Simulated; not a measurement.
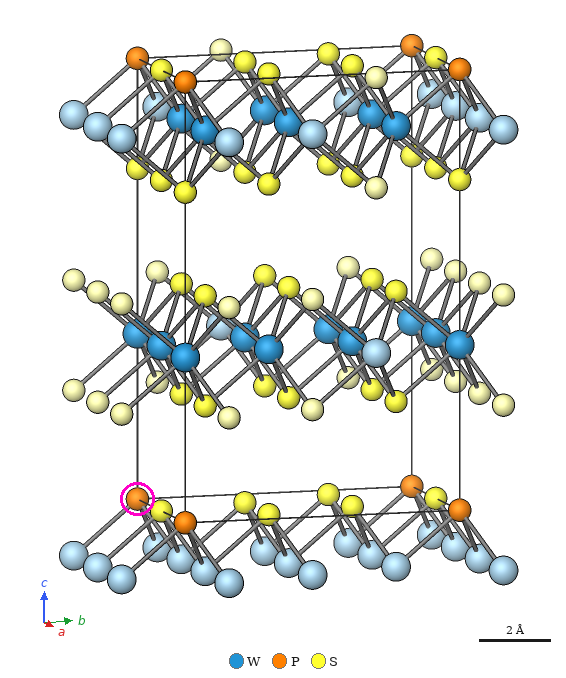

A ball-and-stick rendering, viewed slightly off an axis. The wireframe shows the cell (the run's own, in a reduced setting). Bonds that leave the box are completed with the atoms at their other ends, in fainter colours.

Cell dimensions are a = 6.360 Å, b = 8.413 Å, c = 12.500 Å, α = 90.00°, β = 90.00°, γ = 100.89°.

A stick is drawn for P–W up to 3.04 Å, S–W up to 3.04 Å (cut-off distances).

The composition is PW12S23.

Describe the environment of the S atoms.

Answer. Three W in a trigonal pyramidal arrangement at about 2.4 Å.

Which atom does the ring mark, and what are its neighbours?

Answer. It is the only phosphorus atom in the cell, bonded to three W in a trigonal pyramidal arrangement at about 2.4 Å.

How do the bonded atoms link up through the crystal?

Answer. The contacts within bonding distance build WS2 and PW6S11 layers parallel to (001).

Its origin is a structure as deposited in the Crystallography Open Database, repeated into a supercell with a point defect put in. Earlier steps of the study, as a rule a relaxation of our own, may have changed the cell and positions, so they can lie some per cent off the listed ones. It was run through an electronic-structure code as a DFT input.

At this level of theory the run's own cell isn't at rest (forces up to 1.1 eV/Å), so its distances can differ from those at equilibrium, the more so the softer the solid.

Cost: a run of the calculation behind this (36 atoms in its input) took 1.7 min of wall time on 4 threads of Arm Neoverse V1, with a peak memory of 3.1 GiB. Launch command: `dft run input.yaml --threads 4 --pin off --max-ram 8192MiB --backend cpu --events-out ev --progress --plain --runs-dir out`. The host was shared with other jobs. The program was a development build.
